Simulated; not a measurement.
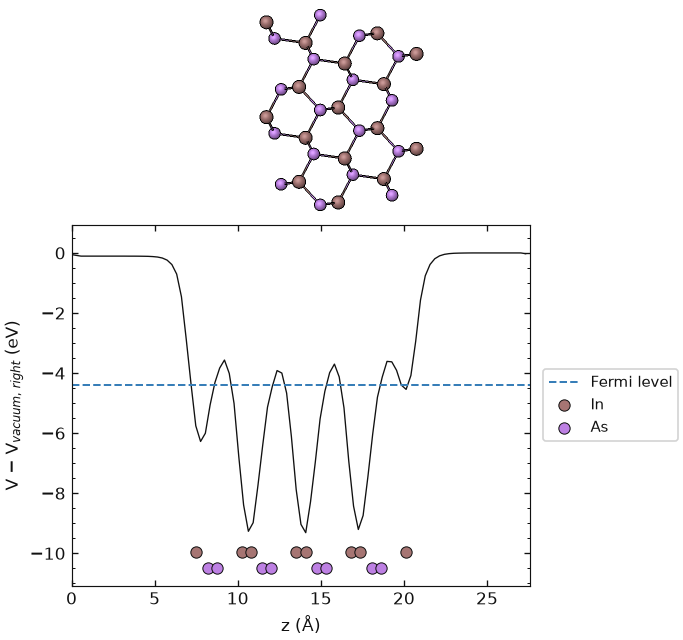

What does the plot show?

Plane-averaged electrostatic potential energy of an electron across the slab; circles at the bottom mark the heights of the atoms. The structure is drawn too. System: a (101) slab cut from InAs (P6_3mc), unrelaxed, ended by In planes, 16 atoms in the cell. DFT PBEsol, scalar-relativistic, plane waves, PAW, no spin polarisation, 8×5×1 k mesh, 420 eV cutoff, Gaussian smearing of 0.1 eV.

The work function is 4.39 eV at the right face and 4.29 eV at the left. The vacuum levels differ by 0.11 eV, so the slab carries a dipole along its normal. The outermost atoms are 12.6 Å apart, which leaves 15.0 Å of vacuum in a cell 27.6 Å high.

The atoms aren't at rest in this cell (largest force 1.5 eV/Å), so the relaxed material can differ.

Time and hardware: the PBEsol single point behind this (16 atoms in its input) took 6.3 min of wall time on 2 threads of Intel Xeon at 2.5 GHz (Skylake/Cascade Lake), with a peak memory of 2.9 GiB. The host was shared, and the program was a development build.
